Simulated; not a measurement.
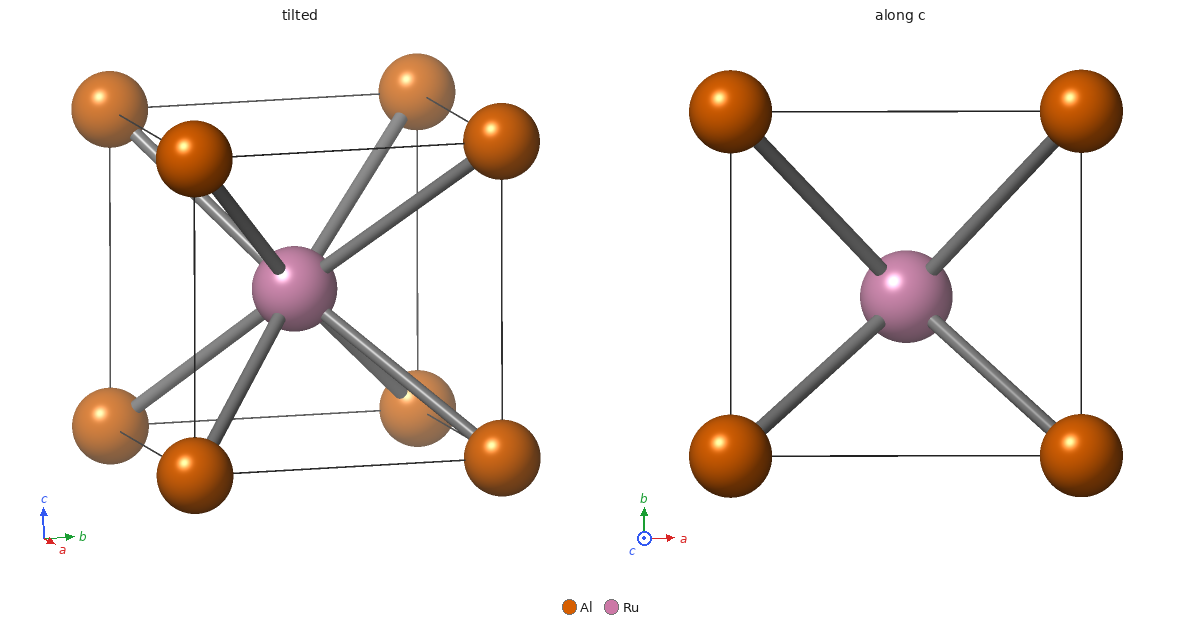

This ball-and-stick model is shown slightly off an axis and along the c axis. The edges of the unit cell are marked. Cell: a = 2.984 Å, b = 2.930 Å, c = 2.949 Å, α = 89.19°, β = 90.52°, γ = 89.92°.

The compound is AlRu. The cell has no symmetry but its translations (space group P1). It is a distorted form of a primitive cubic structure, space group Pm-3m (No. 221) within 0.25 Å: caesium chloride (CsCl, B2) type. The cell has 2 atoms, namely 1 Al, 1 Ru. Each Al is bonded to eight Ru in a distorted cubic arrangement at about 2.5 to 2.7 Å. Around each Ru lie eight Al in a distorted cubic arrangement at about 2.5 to 2.7 Å. Some metal-metal contacts may not be counted. The bonds build a three-dimensional framework.

The structure comes from a structure as deposited in the Crystallography Open Database. The cell was then strained or its atoms displaced on purpose. It went into a calculation with the program.

At this level of theory the cell isn't at rest (compressed, at 12 GPa and forces up to 1.0 eV/Å), so its distances can differ from those at equilibrium, the more so the softer the solid.

Cost: the PBE single point behind this (2 atoms in its input) needed 62 s of wall time on one thread (processor not recorded). Command: `dft run input.yaml --threads 1 --pin off --max-ram 1331MiB --backend cpu --events-out ev --progress --plain --runs-dir out`. The program was a development build.
